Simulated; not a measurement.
System: a slab cut from TaN (slab content Ta₁₂N₁₂), space group Fm-3m (No. 225).

The given structure:
```xyz
2
Lattice="0.0000 2.1983 2.1983 2.1983 0.0000 2.1983 2.1983 2.1983 0.0000" Properties=species:S:1:pos:R:3 pbc="T T T"
Ta    2.1983    2.1983    2.1983
N     0.0000    0.0000    0.0000
```

One of the inputs:
```
crystal:
  lattice:
    - [4.3965326308, 0.0, 0.0]
    - [-2.1982663154, 4.9154729139, 0.0]
    - [0.0, 0.0, 25.8140404105]
  atoms:
    - { symbol: Ta, position: [0.2, 0.4, 0.2905395622] }
    - { symbol: "N", position: [0.7, 0.4, 0.2905395622] }
    - { symbol: Ta, position: [0.9, 0.8, 0.3286232782] }
    - { symbol: "N", position: [0.4, 0.8, 0.3286232782] }
    - { symbol: Ta, position: [0.6, 0.2, 0.3667069941] }
    - { symbol: "N", position: [0.1, 0.2, 0.3667069941] }
    - { symbol: Ta, position: [0.3, 0.6, 0.4047907101] }
    - { symbol: "N", position: [0.8, 0.6, 0.4047907101] }
    - { symbol: Ta, position: [0.0, 0.0, 0.4428744261] }
    - { symbol: "N", position: [0.5, 0.0, 0.4428744261] }
    - { symbol: Ta, position: [0.7, 0.4, 0.480958142] }
    - { symbol: "N", position: [0.2, 0.4, 0.480958142] }
    - { symbol: Ta, position: [0.4, 0.8, 0.519041858] }
    - { symbol: "N", position: [0.9, 0.8, 0.519041858] }
    - { symbol: Ta, position: [0.1, 0.2, 0.5571255739] }
    - { symbol: "N", position: [0.6, 0.2, 0.5571255739] }
    - { symbol: Ta, position: [0.8, 0.6, 0.5952092899] }
    - { symbol: "N", position: [0.3, 0.6, 0.5952092899] }
    - { symbol: Ta, position: [0.5, 0.0, 0.6332930059] }
    - { symbol: "N", position: [0.0, 0.0, 0.6332930059] }
    - { symbol: Ta, position: [0.2, 0.4, 0.6713767218] }
    - { symbol: "N", position: [0.7, 0.4, 0.6713767218] }
    - { symbol: Ta, position: [0.9, 0.8, 0.7094604378] }
    - { symbol: "N", position: [0.4, 0.8, 0.7094604378] }
basis:
  ecutwfc: 500
kpoints:
  mp_grid: { grid: [9, 7, 1] }
hamiltonian:
  xc: r2scan
scf:
  occupations: { method: gaussian, width: 0.1 }
output:
  forces: true
  eigenvalues: true
  write_density: true
  write_potential: true
  elf: true
  volumetric_format: npy
relax:
  adjacent_minimum: "off"
  f_tol: 0.02
  max_steps: 60
efield:
  axis: 3
  dipole_correction: true
  ramp_width: 0.04
```

Launched with:
```bash
dft run input.yaml --threads 4 --pin off --max-ram 10240MiB --backend cpu --events-out ev --progress --plain --runs-dir out
```

Computed with an electronic-structure code: spacing and rumpling of the atomic planes of a slab cut from the relaxed bulk cell along the Miller plane (conventional indices), bottom to top, after all atoms relax, plane waves with PAW datasets, Γ-centred k mesh. Level: r2SCAN, no spin polarisation.

- space group in which the indices count: 225
- Miller index h: 2
- Miller index k: 1
- Miller index l: 0
- top plane: TaN
- bottom plane: TaN
- planes: 12
- surface cell: (1, 1)
- slab thickness as cut: 10.81 Å
- vacuum: 15 Å
- surface area: 21.61 Å²
- surface a: 4.397 Å
- surface b: 5.385 Å
- surface angle: 114.1 °
- slab atoms: 24
- wave cutoff: 500 eV
- k mesh: 9×7×1
- occupations: Gaussian
- smearing width: 0.1 eV
- boundary: dipole corrected

Describe the result: the spacing change of each pair of planes. The cases: 1–2; 2–3; 3–4; 4–5; 5–6; 6–7; 7–8; 8–9; 9–10; 10–11; 11–12.

The least value, −0.269 Å, is that of 1–2 and 11–12, and the largest, 0.073 Å, that of 2–3 and 10–11.

| pair of planes | spacing change (Å) | spacing to next (Å) |
| --- | --- | --- |
| 1–2 | −0.269 | 0.714 |
| 2–3 | 0.073 | 1.057 |
| 3–4 | 0.008 | 0.991 |
| 4–5 | 0.057 | 1.040 |
| 5–6 | −0.004 | 0.979 |
| 6–7 | 0.039 | 1.022 |
| 7–8 | −0.004 | 0.979 |
| 8–9 | 0.057 | 1.040 |
| 9–10 | 0.008 | 0.991 |
| 10–11 | 0.073 | 1.057 |
| 11–12 | −0.269 | 0.714 |

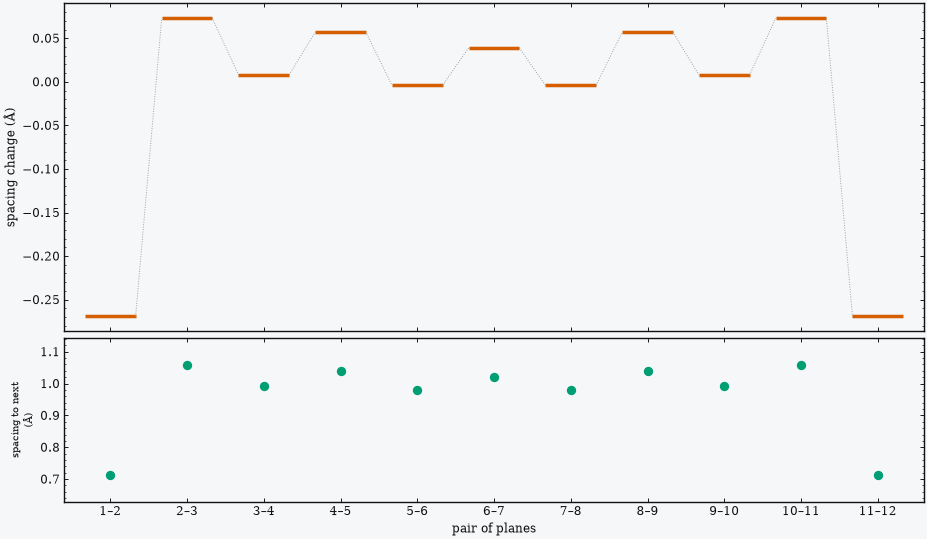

Caveats: coarse k mesh; k mesh lowers the symmetry; xc potential rough in thin density.

Wall time of the runs, where recorded: r2SCAN single point (2 runs, 2 to 24 atoms), 15 s to 2.6 min each; r2SCAN relaxation (24 atoms), 41 min. They ran on 4 threads of Intel Xeon Platinum 8375C (Ice Lake). Each time covers all that its run computed. The hosts were shared, and the program was a development build.
